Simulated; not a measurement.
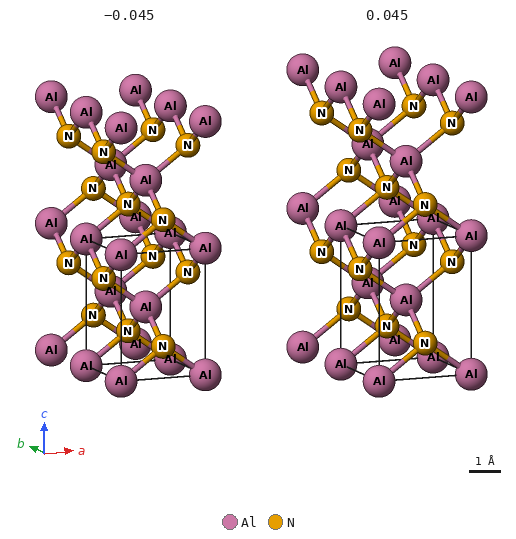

Crystalline AlN (set up in F-43m), under equal strain along all axes (cell held, atoms fixed by symmetry), with energies (extrapolated to zero smearing) counted from the relaxed crystal, which is the row at zero; the cubic crystal is set up in a tetragonal cell with a = a(cubic)/√2 and c = a(cubic). The picture shows the first and the last member. The picture is a ball-and-stick view of the cell of the calculation, repeated 1 × 2 × 2 with one cell outlined, seen slightly off an axis.

Computed with an electronic-structure code: DFT PBE, scalar-relativistic, plane waves, PAW. Settings: plane-wave cutoff 420 eV; k-point mesh 8 × 8 × 6; occupations gaussian; smearing width 0.02 eV; no spin polarisation.

```json
{"strain": "−0.045", "energy (meV/atom)": "133.61", "a (Å)": "2.973", "c (Å)": "4.205", "band gap (eV)": "3.38"}
{"strain": "−0.03", "energy (meV/atom)": "?", "a (Å)": "?", "c (Å)": "?", "band gap (eV)": "?"}
{"strain": "−0.015", "energy (meV/atom)": "13.58", "a (Å)": "3.067", "c (Å)": "4.337", "band gap (eV)": "3.34"}
{"strain": "0.0", "energy (meV/atom)": "0.00", "a (Å)": "3.114", "c (Å)": "4.403", "band gap (eV)": "3.31"}
{"strain": "0.015", "energy (meV/atom)": "12.43", "a (Å)": "3.160", "c (Å)": "4.469", "band gap (eV)": "3.28"}
{"strain": "0.03", "energy (meV/atom)": "47.62", "a (Å)": "3.207", "c (Å)": "4.535", "band gap (eV)": "3.23"}
{"strain": "0.045", "energy (meV/atom)": "102.72", "a (Å)": "3.254", "c (Å)": "4.601", "band gap (eV)": "2.88"}
```

Q: Estimate the missing row from the others, and compare with the calculation.

A: A parabola through three neighbouring rows (−0.045, −0.015, 0.0) gives, with Lagrange weights, (0.3333)(133.61) + (1.0000)(13.58) + (−0.3333)(0.00) = 58.11 meV/atom. The calculation gives 56.79 meV/atom (a = 3.020 Å, c = 4.271 Å). The estimate is 1.32 meV/atom too high. For the gap a parabola through the rows −0.045, −0.015, 0.0 gives 3.36 eV, and the calculation 3.36 eV (semilocal gaps, lower than measured ones as a rule). From the first member to the last: Al–N 1.821 → 1.992 Å.

The whole series:

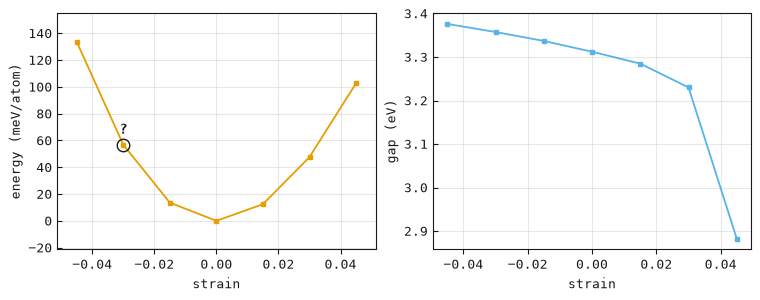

Timing: 7 of the runs behind this (PBE single point; inputs of 4 atoms) took 1.8 to 2.9 s of wall time each (median 2.1 s), on one thread of Intel Xeon Platinum 8375C (Ice Lake) or Intel Xeon Platinum 8488C (Sapphire Rapids). Launch command: `dft run input.yaml --threads 1 --pin off --max-ram 2560MiB --backend cpu --events-out ev --progress --plain --runs-dir out`. The hosts were shared with other jobs. The program was a development build.
